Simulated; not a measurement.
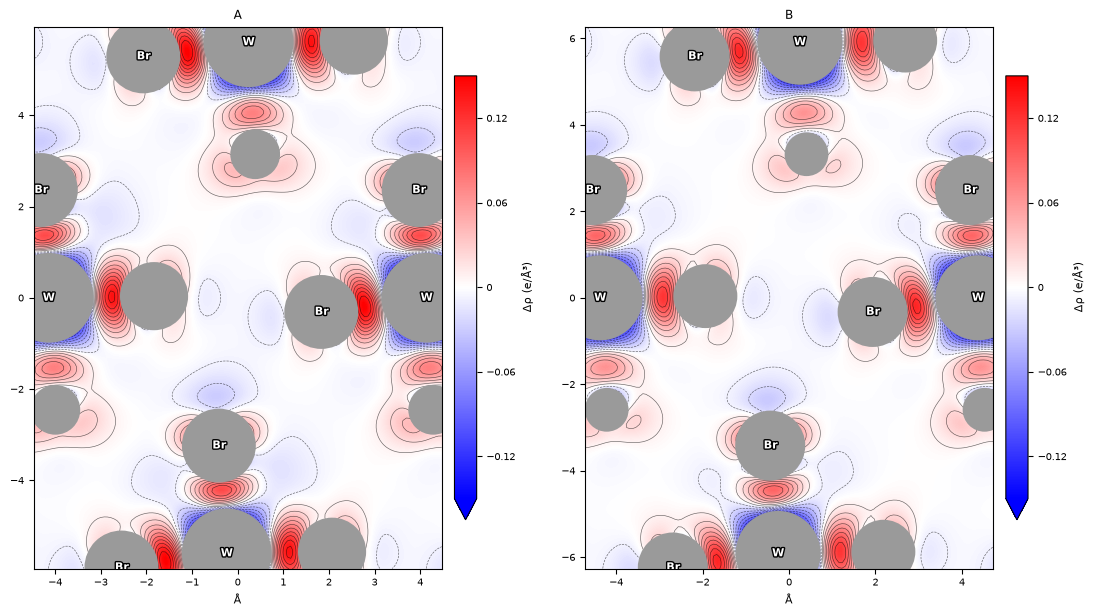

WBr4: deformation density on the (11̄0) plane of the conventional cell at two volumes, with the same fractional coordinates and one colour scale. Grey discs cover the cores.

Space group C2/m; not relaxed (largest force 0.5 eV/Å); spin-polarised. The cell comes from a database of computed structures, not from a measurement.

Theory: DFT PBE, scalar-relativistic, plane waves, PAW.

### How do the two volumes compare, and how does the bonding charge respond?

B is the larger cell: A has 85 % of the volume of B.
- The pressure is 1 GPa in B and 16 GPa in A.
- Bader charges in B: W +1.51 and Br −0.42 to −0.33 e; in A: W +1.50 and Br −0.43 to −0.32 e.
- The rearranged charge is 0.18 e an atom in B and 0.17 e in A.
- The scaled cell isn't relaxed: forces reach 3.4 eV/Å.

Run times: 4.2 min (base cell) and 120 s (scaled cell), on 2 threads of Arm Neoverse V2, with other jobs on the host.
